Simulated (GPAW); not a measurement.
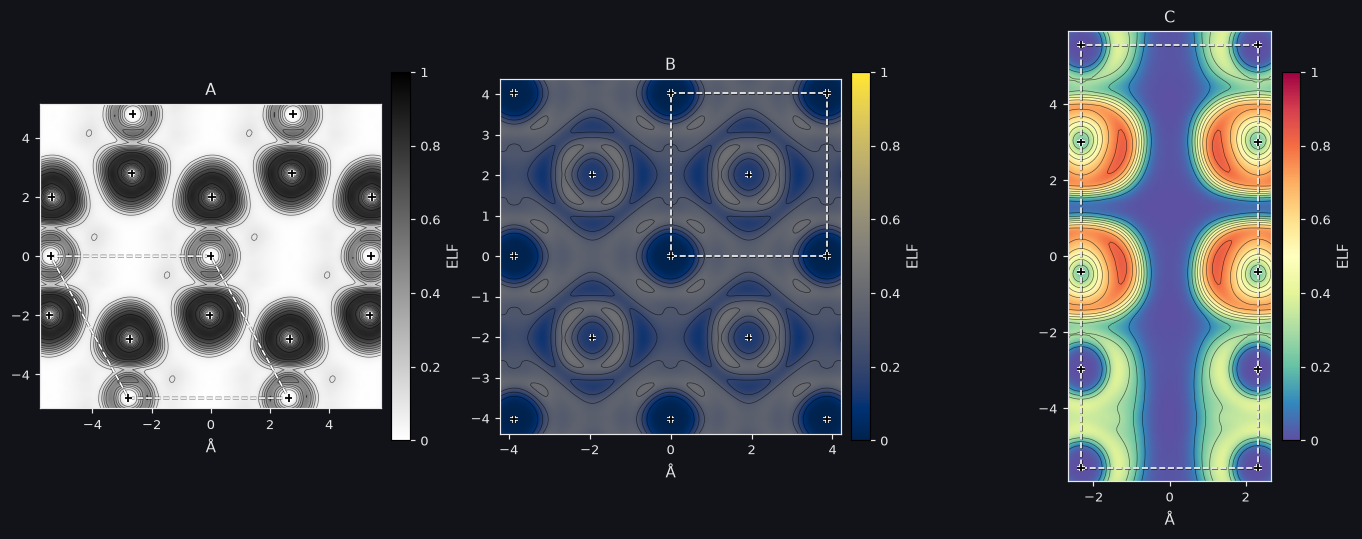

The electron localisation function of 3 systems, each on a plane through atoms (crosses mark nuclei in the plane).

The calculation used Kohn-Sham DFT of a periodic cell, PBE, GPAW PAW data sets (gpaw-data 1.2.1) (GPAW 26.7.0).

System 1: HgBr, the (100) plane of the conventional cell. Space group I4/mmm; computed pressure about 3 GPa in this cell.

```
Hg Br
1.0
     4.66000    0.00000    0.00000
     0.00000    4.66000    0.00000
     0.00000    0.00000   11.12000
Hg Br
4 4
Cartesian
  0.0000 0.0000 9.8301
  2.3300 2.3300 4.2701
  0.0000 0.0000 1.2899
  2.3300 2.3300 6.8499
  0.0000 0.0000 7.2614
  2.3300 2.3300 1.7014
  0.0000 0.0000 3.8586
  2.3300 2.3300 9.4186
```

System 2: TiO2, the (010) plane of the conventional cell. Space group C2/c; a cell that goes back to a database of computed crystals (as listed there, or changed since), not necessarily the ambient phase.

```
Ti O
1.0
     5.41207    0.00000    0.00000
     0.00000    5.41331    0.00000
    -2.63353    0.00000    4.79664
Ti O
4 8
Direct
  0.00000 0.13411 0.75000
  0.50000 0.63411 0.75000
  0.00000 0.86589 0.25000
  0.50000 0.36589 0.25000
  0.20999 0.12123 0.16715
  0.70999 0.62123 0.16715
  0.29001 0.37877 0.83285
  0.79001 0.87877 0.83285
  0.29001 0.62123 0.33285
  0.79001 0.12123 0.33285
  0.20999 0.87877 0.66715
  0.70999 0.37877 0.66715
```

System 3: NbIr, the (110) plane of the conventional cell. Space group P4/mmm; computed pressure about 5 GPa in this cell.

```
Ir Nb
1.0
     2.85035    0.00000    0.00000
     0.00000    2.85035    0.00000
     0.00000    0.00000    3.86100
Ir Nb
1 1
Direct
  0.00000 0.00000 0.00000
  0.50000 0.50000 0.50000
```

> Match each panel to its system.

Panel A is system 2, TiO2: the plane holds Ti and O. Ti–O (2.00 Å): the ELF peaks at about 0.85 in the valence shell of O, 0.6 Å from its nucleus, and is about 0.25 at the midpoint (no localised pair shows between them). Panel B is system 3, NbIr: the plane holds Ir and Nb. Nb–Ir (2.79 Å): the ELF is about 0.30 at the midpoint. Panel C is system 1, HgBr: the plane holds Hg and Br. Hg–Br (2.57 Å): the ELF is about 0.35 at the midpoint.

Wall time of the runs: PBE band structure (2 atoms), 80 s; PBE single point (2 runs, 4 to 6 atoms), 4 to 4.3 min each. They ran on one thread of various AMD EPYC and Arm Neoverse processors. The times give a sense of scale, and aren't a controlled comparison. The hosts were shared with other jobs.
